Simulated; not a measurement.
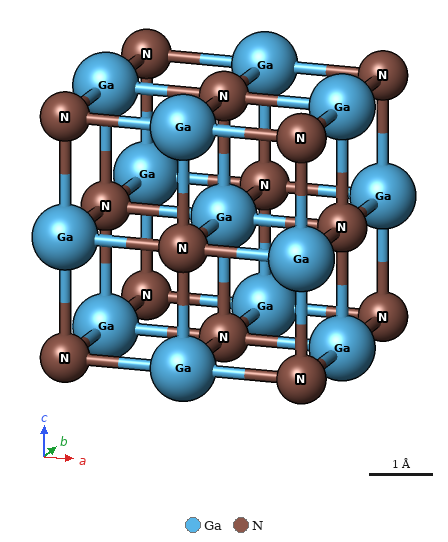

Figure 1. The input geometry (ball-and-stick view of the cell 4 times as large as that of the calculation, set on its symmetry axes, seen slightly off an axis). Near neighbours in the crystal (not all of them lie inside the picture): Ga has 6 N at 1.99 Å; N has 6 Ga at 1.99 Å.

**GaN: band-structure calculation**

The run: band-structure calculation of GaN (2 atoms in the cell). Method and program: DFT, PBE, PAW with the program's default frozen-core files, scalar-relativistic, no spin polarisation.

The structure derives from an entry of the Crystallography Open Database. It belongs to a series of runs on one base structure; here: PAW files in place of LAPW.

**Output**
```
Engine: dft, x86_64-unknown-linux-gnu
Pseudopotentials: kind: paw
Pseudopotential: Ga, paw, valence charge 13, recommended cutoff 420 eV (normal), Ga.paw
Pseudopotential: N, paw, valence charge 5, recommended cutoff 420 eV (normal), N.paw
Functional definition: PBE
  parameter kappa = 0.804
  parameter beta = 0.06672455060314922
  exchange = pbe_x(kappa = kappa, mu = beta*pi^2/3)
  correlation = pbe_c(beta = beta)
Crystal: 2 atoms, lattice volume = 15.821 Å³
Basis set: ecut = 420 eV, 331 PW (Γ), exchange–correlation on 40×40×40 points (8 copies of the dense FFT grid, shifted against one another)
Bands: 13, of which v1, the nominal top of the filled ones, is band 9 counted from 1 (8 counted from 0)
Symmetry: 48 space group operations
Space group: Fm-3m (ITA 225), of the structure as read, at distance tolerance 2.5e-5 Å
k-points: 84 of 2197
Non-local potential: Ga, projectors of the file, l = 0: 2, l = 1: 2, l = 2: 3, l = 3: 1
Non-local potential: N, projectors of the file, l = 0: 2, l = 1: 2, l = 2: 1
PAW form: soft (Blöchl's): semilocal exchange-correlation on the pseudo side does not see the compensation charge
PAW one-centre angular grid: Ga, 590 points (default); XC on 64 Gauss nodes
PAW one-centre angular grid: N, 110 points (default); XC on 64 Gauss nodes
Initial density: superposition of atomic densities (neutral atoms: chi_scale 0, normalization atom), corrected by the library's trained network
Initial wavefunctions: pseudopotential atomic-orbital guess
Functional: x = pbe(κ = 0.804, μ = 0.2195149727645171), c = pbe(β = 0.06672455060314922)
SCF iter   1: F=—  HF=-4166.317752 eV  |F-HF|=—  |Δ(HF+E_count)|=         —  Δρ=3.36e-3  dr2=1.28e-3  ethr=1.77e-3  ⟨swp⟩=4.6  Hψ=5641  notcnv=0
preconditioner: auto → none  [insulator: Δε(μ)=1.904 eV  Ē_g=21.050 eV  σ=0.020 eV  W_gap=1.00  n_scr=8 (ndim 8)  ℏωp=39.6 eV  f_vac=0.000  D(μ)=0.00/eV (n_scr^D=0)  ε∞_Penn≈4.5]
SCF iter   2: F=—  HF=-4166.317372 eV  |F-HF|=—  |Δ(HF+E_count)|=   3.80e-4  Δρ=1.16e-3  dr2=7.35e-5  ethr=7.12e-6  ⟨swp⟩=2.5  Hψ=2689  notcnv=0
SCF iter   3: F=—  HF=-4166.317400 eV  |F-HF|=—  |Δ(HF+E_count)|=   2.76e-5  Δρ=5.38e-4  dr2=1.53e-5  ethr=4.09e-7  ⟨swp⟩=2.2  Hψ=1826  notcnv=0
SCF iter   4: F=—  HF=-4166.317415 eV  |F-HF|=—  |Δ(HF+E_count)|=   1.44e-5  Δρ=9.18e-5  dr2=1.02e-6  ethr=8.50e-8  ⟨swp⟩=2.9  Hψ=1883  notcnv=0
iter 5 did not close the SCF: its close was put off for the readings that it lacked (scf_convergence_deferred on its scf_iter line)
SCF iter   5: F=-4166.317414 eV  HF=-4166.317414 eV  |F-HF|=9.59e-9  |Δ(HF+E_count)|=   5.02e-7  Δρ=2.94e-5  dr2=5.78e-8  ethr=5.69e-9  ⟨swp⟩=2.0  Hψ=1778  notcnv=0
SCF iter   6: F=-4166.317414 eV  HF=-4166.317414 eV  |F-HF|=1.32e-10  |Δ(HF+E_count)|=   2.26e-8  Δρ=3.08e-6  dr2=1.02e-9  ethr=3.21e-10  ⟨swp⟩=4.6  Hψ=5686  notcnv=0
SCF 1 converged in 6 iterations: F = -4166.317414 eV  dr2 = 1.02e-9
  greatest PAW one-centre occupation: 0.998 electrons in one spin orbital (limit 2), on the Ga atom at site 0 (counted from 0), in its partial waves of l = 2
NSCF: frozen V_eff on 99 k-points
SCF converged after 6 iterations
Free energy (F): -4166.317414 eV
Harris-Foulkes:  -4166.317414 eV  (|F-HF|=1.32e-10)
Internal energy: -4166.317414 eV  (E = F + TS)
E sigma→0 (E₀):  -4166.317414 eV
Fermi energy:    17.568864 eV
--- Per-component energies (eV) ---
  E_band       = 103.113464
  E_kinetic    = 257.519991
  E_local      = -1515.930134  (includes V_loc(G=0)·N_el)
  E_nonlocal   = 478.813017
  E_hartree    = 732.366530
  E_xc         = -131.691725
  E_vxc        = -138.262396  (∫ρ·V_xc dr)
  E_paw        = -2124.423418  (= ΣΔE_a)
  E_vpaw       = -443.758874  (= ΣTr[D̂ρ^β])
  E_aug_tail   = 0.000106  (compensation charges beyond the density's cutoff)
  E_ewald      = -1862.971781
  E_smearing   = -0.000000  (= −TS)
  E_closure    = 0.000000  (closes the sum)
  Σ components = -4166.317414   (vs F -4166.317414, Δ=0.00e0)
--- Forces (eV/Å), atoms counted from 1 ---
  atom   1  Ga     0.00000000    -0.00000000     0.00000000
  atom   2  N     -0.00000000     0.00000000    -0.00000000
  max |Σ_I F_I| component: 3.71e-29 eV/Å
--- Stress (GPa, compression-positive) ---
       69.108857       0.000000      -0.000000
        0.000000      69.108857       0.000000
       -0.000000       0.000000      69.108857
  P = ⅓ Tr σ = 69.1089 GPa (691.089 kbar)
--- PAW observables at the nuclei: V_zz in 10²¹ V/m², potentials from the cell's mean, atoms counted from 1 ---
  atom   1  Ga V_zz =    +0.000000   η = 0.0000   by run symmetry: forbidden
            electrostatic potential = -4141.822172 V   contact ρ = 187389.152044 e/Å³
  atom   2  N  V_zz =    -0.000000   η = 0.0000   by run symmetry: forbidden
            electrostatic potential = -526.086362 V   contact ρ = 1413.813319 e/Å³
--- Band table (eV; the first three rows and the last of 84) ---
  k-point 0: bands = ["-2.6375", "2.4922", "2.4922", "2.4922", "2.6412", "2.6412", "15.8418", "15.8418", "15.8418", "21.0305", "32.2451", "32.2451", "32.2451"]
  k-point 1: bands = ["-2.5003", "2.4819", "2.5021", "2.5021", "2.6253", "2.6253", "15.1769", "15.8691", "15.8691", "21.5327", "30.3584", "32.0965", "32.0965"]
  k-point 2: bands = ["-2.0957", "2.4520", "2.4942", "2.4942", "2.6174", "2.6174", "13.6759", "15.9482", "15.9482", "22.4699", "28.5561", "31.1256", "31.1256"]
  k-point 83: bands = ["0.2534", "2.4121", "2.4462", "2.5192", "2.9304", "5.5335", "9.7929", "10.5063", "11.8823", "23.1669", "27.6169", "27.6610", "29.0547"]
--- Löwdin populations: 2 sites ---
  site symbol       q [e]
     0     Ga     12.1286
     1      N      5.8218
  spilling = 0.002758 (of n_electrons = 18.000000)
--- Bader charges: 2 sites ---
  site symbol  charge [e]  shift [e]
     0     Ga      1.7340     0.0135
     1      N     -1.7340     0.0135
  estimated error of the sums over rays = 4.7e-4 e
```

**File populations.tsv**
```
# site	symbol	l	j	q
# orbitals = lowdin
# n_electrons = 18.000000
# spilling = 0.002758
0	Ga	0_4S	-	0.697572
0	Ga	1_4P	-	1.447353
0	Ga	2_3D	-	9.983661
1	N	0_2S	-	1.401120
1	N	1_2P	-	4.420652
```

**File rho_z.tsv**
```
# z_ang	rho[e/angstrom^3]
# format = dft-planar-average/11
# lattice	0.000000000	1.992500000	1.992500000
# lattice	1.992500000	0.000000000	1.992500000
# lattice	1.992500000	1.992500000	0.000000000
# sites	2
# site	31	1.992500000	1.992500000	1.992500000
# site	7	0.000000000	0.000000000	0.000000000
0.000000	8.785977e-1
0.140891	8.634253e-1
0.281782	8.170654e-1
0.422673	7.466566e-1
0.563564	6.784599e-1
0.704455	6.603193e-1
0.845346	7.673171e-1
0.986237	1.096656e0
1.127128	1.681457e0
1.268019	2.321702e0
1.408910	2.610322e0
1.549801	2.321702e0
1.690692	1.681457e0
1.831583	1.096656e0
1.972474	7.673171e-1
2.113365	6.603193e-1
2.254256	6.784599e-1
2.395147	7.466566e-1
2.536038	8.170654e-1
2.676929	8.634253e-1
```

**File v_z.tsv**
```
# z_ang	v_es[eV]	v_tot[eV]
# format = dft-planar-average/11
# xc	pbe
# density_cutoff_ev	1680
# datasets	Ga=:simpson_from_first_knot:soft	N=:simpson_from_first_knot:soft
# lattice	0.000000000	1.992500000	1.992500000
# lattice	1.992500000	0.000000000	1.992500000
# lattice	1.992500000	1.992500000	0.000000000
# sites	2
# site	31	1.992500000	1.992500000	1.992500000
# site	7	0.000000000	0.000000000	0.000000000
0.000000	6.363809e0	-7.097616e0
0.140891	6.593558e0	-6.841835e0
0.281782	7.113517e0	-6.243328e0
0.422673	7.670820e0	-5.558209e0
0.563564	8.162215e0	-4.921485e0
0.704455	8.498775e0	-4.476291e0
0.845346	8.507156e0	-4.415316e0
0.986237	8.107630e0	-4.798989e0
1.127128	7.609725e0	-5.300905e0
1.268019	7.302279e0	-5.619883e0
1.408910	7.195272e0	-5.732549e0
1.549801	7.302279e0	-5.619883e0
1.690692	7.609725e0	-5.300905e0
1.831583	8.107630e0	-4.798989e0
1.972474	8.507156e0	-4.415316e0
2.113365	8.498775e0	-4.476291e0
2.254256	8.162215e0	-4.921485e0
2.395147	7.670820e0	-5.558209e0
2.536038	7.113517e0	-6.243328e0
2.676929	6.593558e0	-6.841835e0
```

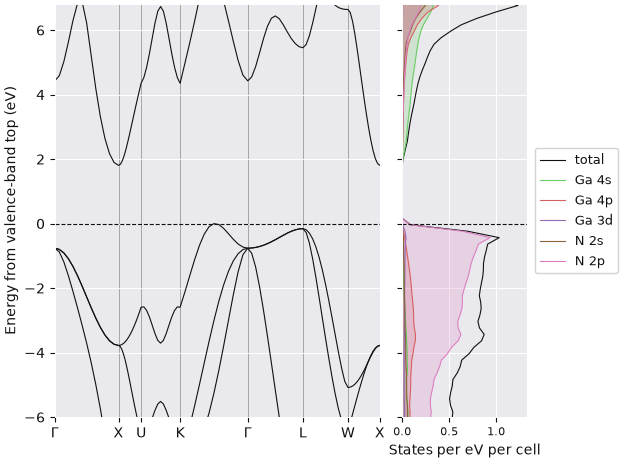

Figure 2. Band structure along Γ–X–U–K–Γ–L–W–X and density of states (projected on Löwdin-orthogonalised atomic shells), with energies from the valence-band top. There is a gap of 1.81 eV on this path, indirect, from between K and Γ to X.

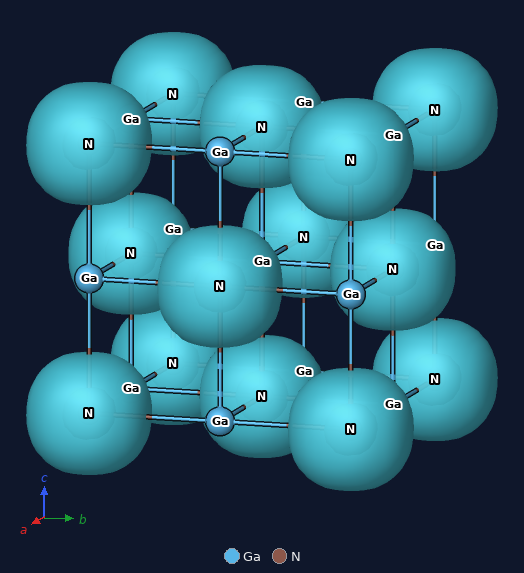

Figure 3. Isosurface of the electron localisation function at 0.6 (cyan), seen slightly off an axis. Only the valence region is drawn (cores and ρ < 0.01 e/Å³ removed). Sticks mark near contacts. The outline is the cell set on symmetry axes. Profiles from the grid: Ga–N (1.99 Å): the ELF is about 0.40 at the midpoint. The fields are those of the smooth PAW valence density.

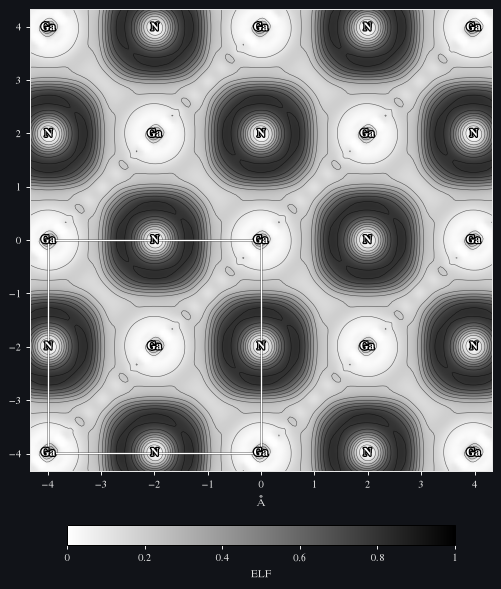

Figure 4. Electron localisation function on the (010) plane of the conventional cell. The section cuts through Ga and N sites. Ga–N (1.99 Å): the ELF is about 0.40 at the midpoint.

This output came from the following input.

**The input**
```yaml
crystal:
  lattice:
    - [0.0, 1.9925, 1.9925]
    - [1.9925, 0.0, 1.9925]
    - [1.9925, 1.9925, 0.0]
  atoms:
    - { symbol: Ga, position: [0.5, 0.5, 0.5] }
    - { symbol: "N", position: [0.0, 0.0, 0.0] }
kpoints:
  mp_grid: { grid: [13, 13, 13] }
  band_path:
    path:
      - [0.0, 0.0, 0.0]
      - [0.5, 0.0, 0.5]
      - [0.625, 0.25, 0.625]
      - [0.375, 0.375, 0.75]
      - [0.0, 0.0, 0.0]
      - [0.5, 0.5, 0.5]
      - [0.5, 0.25, 0.75]
      - [0.5, 0.0, 0.5]
    npoints: 14
scf:
  occupations: { method: fermi_dirac, width: 0.02 }
hamiltonian:
  xc: pbe
  pseudopotentials: { kind: paw }
output:
  forces: true
  stress: true
  eigenvalues: true
  efg: { contact_densities: true }
  populations: true
  bader: true
  dos: { projected: true, de: 0.2, e_range: [-14, 8] }
  write_density: true
  write_potential: true
  elf: true
  volumetric_format: npy
```

Launch command:
```bash
dft run input.yaml --threads 1 --pin off --max-ram 3072MiB --backend cpu --events-out ev --progress --plain --runs-dir out
```

**Summary**

| quantity | value |
| --- | --- |
| outcome | converged |
| space group (tolerance 0.01 Å) | Fm-3m (225) |
| electrons treated | 18 |
| free energy | −4166.3174 eV |
| Fermi energy | 17.569 eV |
| gap on the k-point mesh | 1.93 eV |
| pressure | 69.11 GPa |
| field gradient V_zz (10²¹ V/m²) | zero at all sites |
| largest force (length of the vector) | under 0.001 eV/Å |
| hardware | 1 thread of Intel Xeon @ 2.50GHz (Skylake/Cascade Lake), 12 GiB of memory available, shared host |
| wall time | 34 s |
| peak memory | 0.38 GiB |

**Notes**

The cell is under a pressure of 69 GPa at this level, so it is not at its volume of zero pressure.
